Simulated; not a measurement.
TaN: several calculations on one system

Part 1: Scan

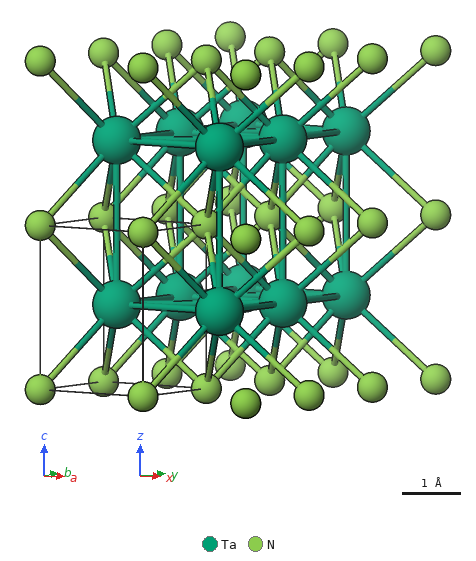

A scan of solid TaN (P-6m2): N2 (one in each cell of 2 atoms) is moved over the plane of the Cartesian directions [1 1 0] and z, all else fixed. The picture shows the reference cell. A ball-and-stick model of the cell of the calculation, repeated 2 × 3 × 2 with one cell outlined, seen nearly along the normal of the scanned plane.

Computed with DFT PBEsol, scalar-relativistic, plane waves, PAW. (plane-wave cutoff 420 eV; k-point mesh 18 × 18 × 16; occupations gaussian; smearing width 0.15 eV; no spin polarisation). Energies (free energies at the smearing named) are counted from the cell as listed in its source, which wasn't relaxed.

Input
```yaml
crystal:
  lattice:
    - [2.9379988584, 0.0, 0.0]
    - [-1.4689994292, 2.5443816477, 0.0]
    - [0.0, 0.0, 2.883]
  atoms:
    - { symbol: Ta, position: [0.3333333333, 0.6666666667, 0.5] }
    - { symbol: "N", position: [0.0, 0.0, 0.0] }
basis:
  ecutwfc: 420
kpoints:
  mp_grid: { grid: [18, 18, 16] }
hamiltonian:
  xc: pbesol
scf:
  occupations: { method: gaussian, width: 0.15 }
output:
  forces: true
  stress: true
  eigenvalues: true
  write_density: true
  write_potential: true
  elf: true
  volumetric_format: npy
```

Launched with:
```bash
dft run input.yaml --threads 1 --pin off --max-ram 2560MiB --backend cpu --events-out ev --progress --plain --runs-dir out
```

**What energies does the calculation give on a grid with rows −0.30, −0.15, 0.00, 0.15, 0.30 and columns −0.30, −0.15, 0.00, 0.15, 0.30 (displacement along [1 1 0] (Å); displacement along z (Å))?**

Rows: displacement along [1 1 0] (Å); columns: displacement along z (Å); values in meV/cell.

|  | −0.30 | −0.15 | 0.00 | 0.15 | 0.30 |
| --- | --- | --- | --- | --- | --- |
| −0.30 | 1490 | 827 | 616 | 827 | 1490 |
| −0.15 | 865 | 320 | 150 | 320 | 865 |
| 0.00 | 673 | 160 | 0 | 160 | 673 |
| 0.15 | 842 | 306 | 138 | 306 | 842 |
| 0.30 | 1292 | 702 | 514 | 702 | 1292 |

In pairs of (displacement along [1 1 0] (Å); displacement along z (Å)): the lowest computed point lies at (0.00, 0.00) (0 meV/cell), the highest at (−0.30, −0.30), (−0.30, 0.30) (1490 meV/cell).  Over the ranges scanned the energy rises by about as much along both axes.

As a map, interpolated between the computed points (dots):

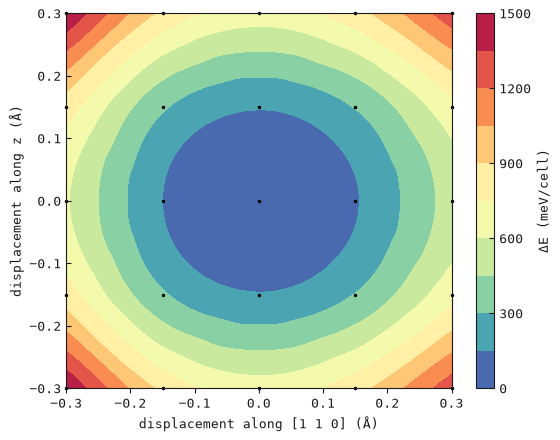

Part 2: Scan

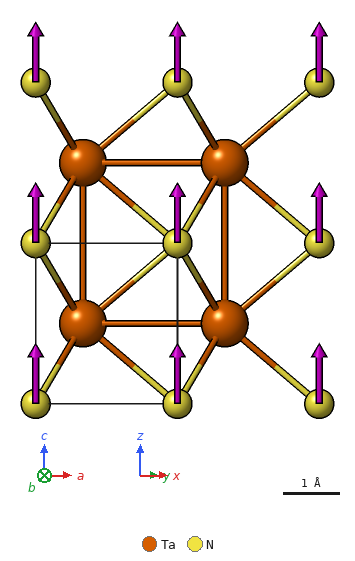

A scan of a crystal of TaN (P-6m2): the whole N sublattice is shifted rigidly, along Cartesian [0 0 1], all else fixed. The picture shows the reference cell. The purple arrows give the direction of positive displacement. The picture is a ball-and-stick view of the cell of the calculation, repeated 2 × 2 × 2 with one cell outlined, seen along the b axis.

All numbers below come from DFT PBEsol, scalar-relativistic, plane waves, PAW. Set-up: plane-wave cutoff 420 eV; k-point mesh 18 × 18 × 16; occupations gaussian; smearing width 0.15 eV; no spin polarisation. Energies (free energies at the smearing named) are counted from the cell as listed in its source, which wasn't relaxed.

```
CELL_PARAMETERS angstrom
2.93800 0.00000 0.00000
-1.46900 2.54438 0.00000
0.00000 0.00000 2.88300
ATOMIC_POSITIONS crystal
Ta 0.33333 0.66667 0.50000
N 0.00000 0.00000 0.00000
```

> What energies does the calculation give (the displacement: −0.3000, −0.2250, −0.1500, −0.0750, 0.0000, 0.0375, 0.0750, 0.1125, 0.1500, 0.1875, 0.2250, 0.2625, 0.3000 Å)?

| displacement (Å) | ΔE (meV/cell) |
| --- | --- |
| −0.3000 | 673 |
| −0.2250 | 369 |
| −0.1500 | 160 |
| −0.0750 | 39 |
| 0.0000 | 0 |
| 0.0375 | 10 |
| 0.0750 | 39 |
| 0.1125 | 89 |
| 0.1500 | 160 |
| 0.1875 | 252 |
| 0.2250 | 369 |
| 0.2625 | 509 |
| 0.3000 | 673 |

Points that are alike by symmetry were computed once.

The lowest computed point lies at the displacement 0.00 Å (0 meV/cell). At the ends of the scan the energy is 673 meV/cell (−0.30 Å) and 673 meV/cell (0.30 Å). A fit over the points gives a curvature at zero of about 14 eV/Å² per cell. The well is symmetric. At the highest point the shortest interatomic distance is 2.04 Å, against 2.23 Å in the reference. The distortion takes the space group from P-6m2 to P3m1.

As a plot (hollow markers are points alike by symmetry):

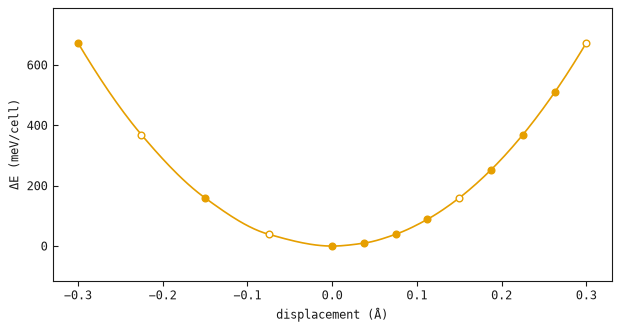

Part 3: Energy map

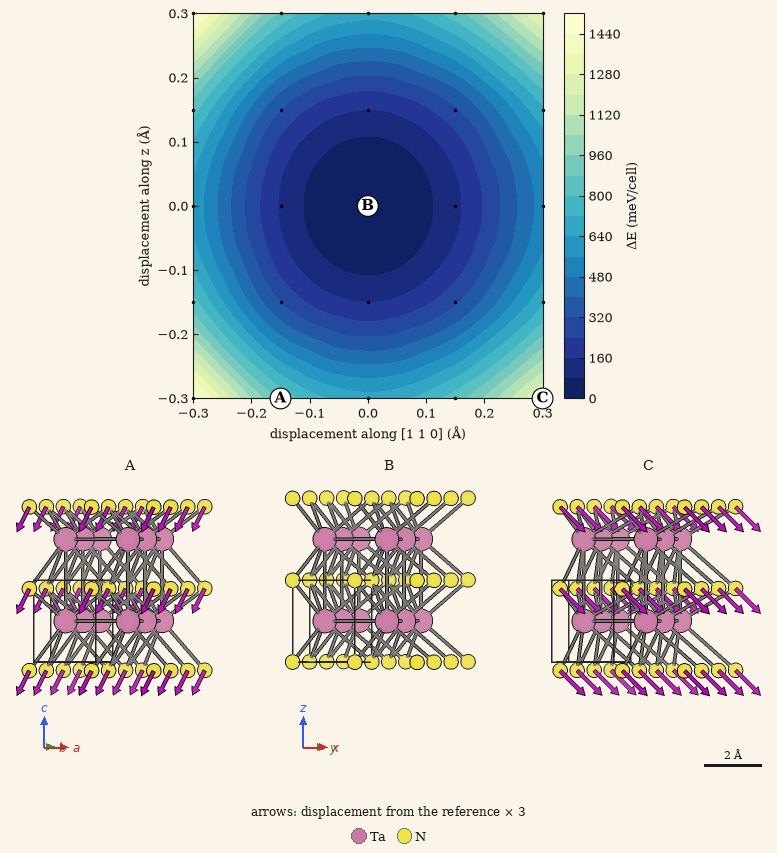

Solid TaN (P-6m2): the N atom (one in each cell of 2 atoms) is moved over the plane of the Cartesian directions [1 1 0] and z, all else fixed. The map is interpolated between the computed points (dots). The lettered frames are marked on it. A ball-and-stick model of the cell of the calculation, repeated 2 × 3 × 2 with one cell outlined, seen nearly along the normal of the scanned plane. Purple arrows: displacements from the reference.

Level of theory: DFT PBEsol, scalar-relativistic, plane waves, PAW. Set-up: plane-wave cutoff 420 eV; k-point mesh 18 × 18 × 16; occupations gaussian; smearing width 0.15 eV; no spin polarisation. Energies (free energies at the smearing named) are counted from the cell as listed in its source, which wasn't relaxed.

> What does the map show?

In pairs of (displacement along [1 1 0] (Å); displacement along z (Å)): the lowest computed point lies at (0.00, 0.00) (0 meV/cell), the highest at (−0.30, −0.30), (−0.30, 0.30) (1490 meV/cell).  Over the ranges scanned the energy rises by about as much along both axes. The frames lie at A (−0.15, −0.30): 865 meV/cell, B (0.00, 0.00): 0 meV/cell, C (0.30, −0.30): 1292 meV/cell.

The computed points:

Rows: displacement along [1 1 0] (Å); columns: displacement along z (Å); values in meV/cell.

|  | −0.30 | −0.15 | 0.00 | 0.15 | 0.30 |
| --- | --- | --- | --- | --- | --- |
| −0.30 | 1490 | 827 | 616 | 827 | 1490 |
| −0.15 | 865 | 320 | 150 | 320 | 865 |
| 0.00 | 673 | 160 | 0 | 160 | 673 |
| 0.15 | 842 | 306 | 138 | 306 | 842 |
| 0.30 | 1292 | 702 | 514 | 702 | 1292 |

Cost: 22 of the runs behind this (PBEsol single point; inputs of 2 atoms) took 8.9 to 71 s of wall time each (median 21 s), on one thread of Arm Neoverse V2. The hosts were shared, so the times are rough. The program was a development build.
